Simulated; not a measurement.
System: Ti₅Al₂C₃, space group R-3m (No. 166).

Structure:
```
CELL_PARAMETERS angstrom
1.53180 0.88440 16.17320
-1.53180 0.88440 16.17320
0.00000 -1.76880 16.17320
ATOMIC_POSITIONS crystal
Ti 0.50000 0.50000 0.50000
Ti 0.78450 0.78450 0.78450
Ti 0.69030 0.69030 0.69030
Ti 0.30970 0.30970 0.30970
Ti 0.21550 0.21550 0.21550
Al 0.59610 0.59610 0.59610
Al 0.40390 0.40390 0.40390
C 0.86000 0.86000 0.86000
C 0.14000 0.14000 0.14000
C 0.00000 0.00000 0.00000
```

One of the inputs:
```
crystal:
  lattice:
    - [1.5195944118, 0.8773382427, 16.0372146619]
    - [-1.5195944118, 0.8773382427, 16.0372146619]
    - [0.0, -1.7546764854, 16.0372146619]
  atoms:
    - { symbol: Ti, position: [0.5, 0.5, 0.5] }
    - { symbol: Ti, position: [0.7844074701, 0.7844074701, 0.7844074701] }
    - { symbol: Ti, position: [0.690319784, 0.690319784, 0.690319784] }
    - { symbol: Ti, position: [0.309680216, 0.309680216, 0.309680216] }
    - { symbol: Ti, position: [0.2155925299, 0.2155925299, 0.2155925299] }
    - { symbol: Al, position: [0.5961530386, 0.5961530386, 0.5961530386] }
    - { symbol: Al, position: [0.4038469614, 0.4038469614, 0.4038469614] }
    - { symbol: C, position: [0.8600367709, 0.8600367709, 0.8600367709] }
    - { symbol: C, position: [0.1399632291, 0.1399632291, 0.1399632291] }
    - { symbol: C, position: [0.0, 0.0, 0.0] }
basis:
  ecutwfc: 500
kpoints:
  mp_grid: { grid: [12, 12, 12] }
hamiltonian:
  xc: r2scan
scf:
  occupations: { method: gaussian, width: 0.1 }
output:
  forces: true
  stress: true
  eigenvalues: true
relax:
  adjacent_minimum: "off"
  f_tol: 0.008
  max_steps: 50
  cell: { stress_tol: 0.08, p_target: 4.0 }
```

Launched with:
```bash
dft run input.yaml --threads 2 --pin off --max-ram 5120MiB --backend cpu --events-out ev --progress --plain --runs-dir out
```

Calculation: volume, enthalpy and cell of a crystal along a series of hydrostatic pressures at zero temperature, keeping its symmetry; changes are against the given cell; the k mesh follows the cell and the gap; plane waves with PAW datasets, Γ-centred k mesh. Level: r2SCAN, no spin polarisation.

- wave cutoff: 500 eV
- occupations: Gaussian
- k mesh at zero pressure: 12×12×12
- smearing width at zero pressure: 0.1 eV

Predict the volume change against applied pressure. The applied pressure takes the values −1, 0, 1, 4, 12, 25 GPa.

The volume change falls from 0.65 % at applied pressure −1 GPa to −11.52 % at 25 GPa. The solid is metallic at every point.

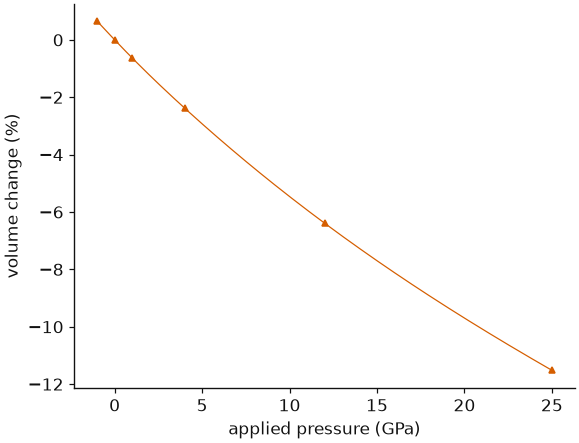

Time and hardware: 5 of the runs behind this (inputs of 10 atoms) took 4.1 to 7 min of wall time each (median 6.2 min), on 2 threads of virtual AMD Turin (Zen 5). The hosts were shared, so the times are rough. The program was a development build.
